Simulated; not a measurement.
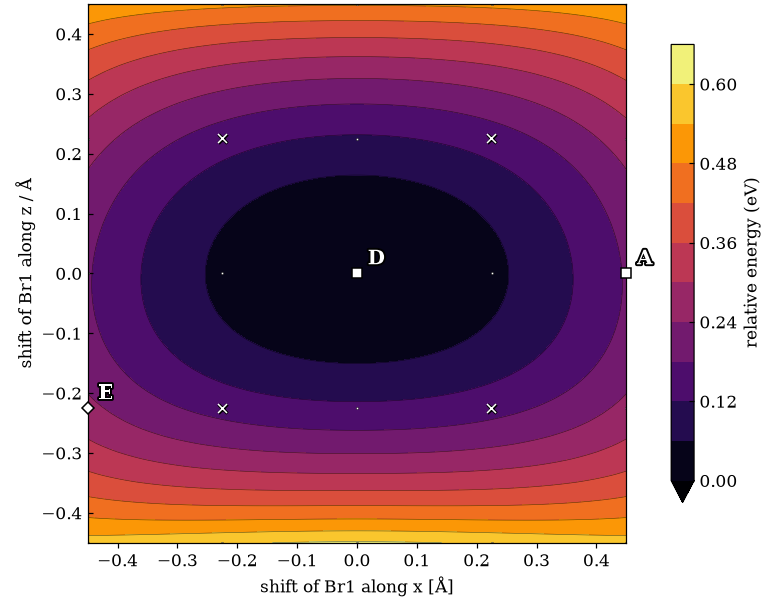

BrCl (Cmc2_1, No. 36; 4 atoms in the cell). Atom Br1 is moved over a plane while all other atoms and the cell stay fixed (its periodic images move with it) (x along [1 0 0], y along [0 −1 0], z along [0 0 −1] of the conventional cell). First axis: shift of Br1 along x. Second axis: shift of Br1 along z. The grid has 5 × 5 points; 13 points were computed and 8 follow by symmetry. At 4 points there is no value. Points are written as (first, second). Energies are in eV per cell, from the lowest grid point. The reference cell is the one listed in the database, not relaxed at this level. All numbers below come from DFT PBEsol, scalar-relativistic, plane waves, PAW. Settings: cutoff 420 eV, k-mesh 6×6×4 in the order of the run's cell vectors, gaussian smearing 0.05 eV, no spin polarisation.

Drawn: filled contours, crosses at grid points without a value, dots at the grid points, lettered points. Between grid points the surface is interpolated.

**Is A the lowest point of the computed grid?**

No. A lies 0.186 eV above the lowest grid point, which is at (0.000 Å, 0.000 Å).

**Rank the lettered points by energy, lowest first.**

D (0.000 eV), A (0.186 eV), E (0.256 eV).
